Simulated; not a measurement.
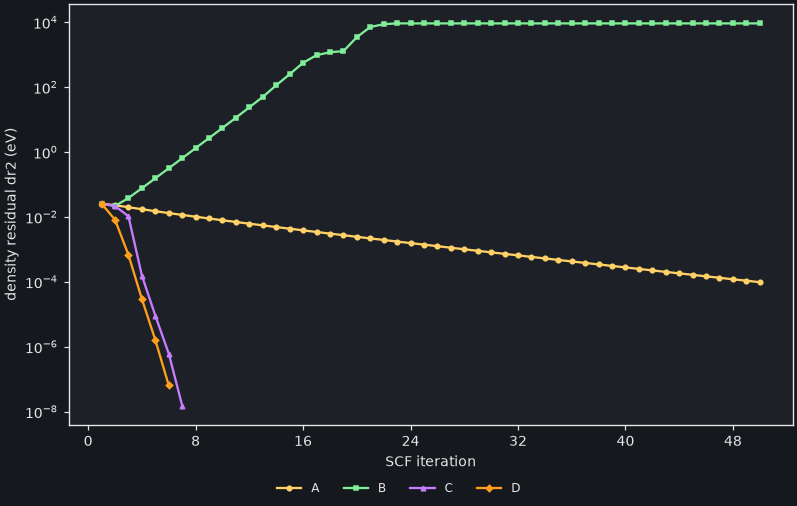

Several SCF runs on one cell, each with SCF settings of its own.
The run: MgSiP2 (I-42d, 8 atoms in the cell), by DFT, r2SCAN, PAW, plane waves, scalar-relativistic; cutoff 500 eV, 4×4×5 k-mesh, Fermi–Dirac smearing of 0.02 eV.
All start from atomic densities corrected by a trained network.

A: linear mixing, beta 0.05, no preconditioner
B: linear mixing, beta 0.9, no preconditioner
C: Broyden, beta 0.9, history 3, no preconditioner
D: default SCF settings

Which runs converged, and in how many iterations?

Run D converged in 6 iterations. Run C converged in 7 iterations. Run A stopped unconverged after 50 (slow but unfinished convergence). Run B stopped unconverged after 50 (the residual grew by about 6 orders of magnitude and ended in a two-step oscillation of the energy, not drawn).

The converged runs agree in energy within 1 meV per atom.

Run times: 4 timed runs behind this (inputs of 8 atoms; 2 unconverged or failed) lasted 15 s to 7.3 min of wall time each, on 2 threads of Arm Neoverse V2. The hosts were shared with other jobs. The program was a development build.
